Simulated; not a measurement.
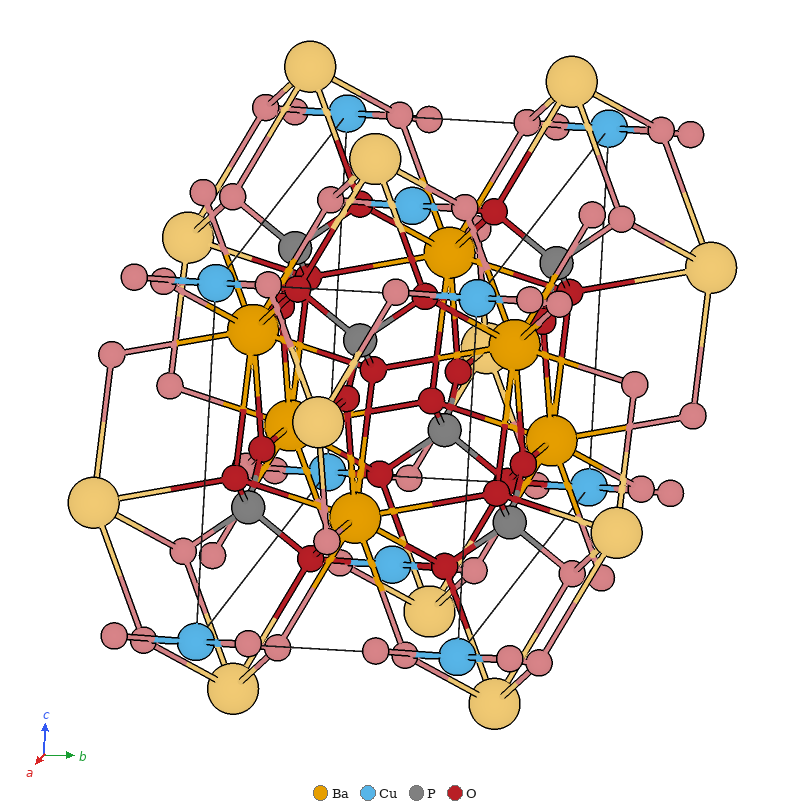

Drawn in the ball-and-stick manner and seen slightly off an axis. The lines enclose the conventional unit cell; boundary atoms appear with their images. Outside the box, the atoms bonded to those within are drawn, in fainter colours.

The composition is Ba₂CuP₂O₈.

**What lies around Cu?**

Four O in a square planar arrangement.

**What lies around Ba?**

Each Ba has nine O.

**What is the topology of the bonding, in broad terms?**

With all bonds counted the structure is a three-dimensional framework. Leaving out the bonds to Ba, what remains is CuP2O8 chains along [010].

The structure was taken from a structure listed in the Materials Project. Earlier steps of the study may have refined or changed the cell and positions. It was run through an electronic-structure code as a DFT input.

At this level of theory the cell isn't at rest (force components up to 0.8 eV/Å), so its distances can differ from those at equilibrium, the more so the softer the solid.

Cost: the run behind this (13 atoms in its input) took 2.6 min of wall time on one thread (processor not recorded). Launch command: `dft run input.yaml --threads 1 --pin off --max-ram 3072MiB --backend cpu --events-out ev --progress --plain --runs-dir out`. The program was a development build.
